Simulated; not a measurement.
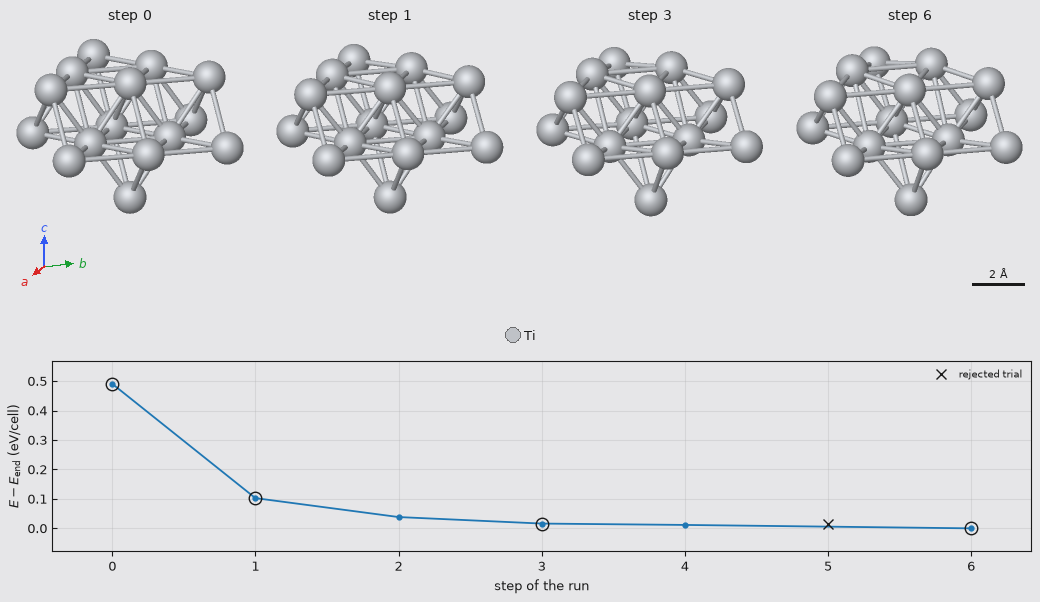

Frames of a constrained relaxation of a slab of composition Ti (cut from the Im-3m phase), marked on the history of the run. Style: ball-and-stick. Shown: the atoms within 5.0 Å of the atom that moves most (axes of the 1 × 2 repeat of the cell, outlined in the plane, without the vacuum (origin shifted)), slightly off an axis.

Case: stripe over 3 of 6 cells, two steps. 12 atoms are held fixed.

Level of theory: DFT PBEsol, scalar-relativistic, plane waves, PAW. Set-up: plane-wave cutoff 420 eV; k-point mesh 3 × 14 × 1; occupations gaussian; smearing width 0.1 eV; no spin polarisation; dipole correction; atoms relaxed in a fixed cell; force threshold 0.02 eV/Å; at most 45 steps.

Question: Describe the path.

Answer: The largest moves, 0.29 Å, are those of Ti atoms. The cell stays as it was. Among the contacts that change: Ti–Ti 3.210 → 2.840 Å, Ti–Ti 3.210 → 3.491 Å, Ti–Ti 3.210 → 2.981 Å, Ti–Ti 3.210 → 3.072 Å. Over 5 accepted moves (6 points after the start) the energy falls by 0.491 eV per cell of the calculation. Largest force component left free by the constraints: 0.87 eV/Å at the start, 0.019 eV/Å at the end. The line search rejected the trial step at point 5 of the run, counted from 0. The run took 21 min on 4 threads of AMD EPYC 7R43 64-Core Processor (Zen 3), on a shared host, peak memory 5.1 GiB. From step 0 to 1: Ti atoms move most (0.19 Å), energy −0.388 eV per cell of the calculation. From step 1 to 3: Ti atoms move most (0.14 Å), energy −86.4 meV per cell of the calculation. From step 3 to 6: a Ti atom moves most (0.14 Å), energy −16.2 meV per cell of the calculation.
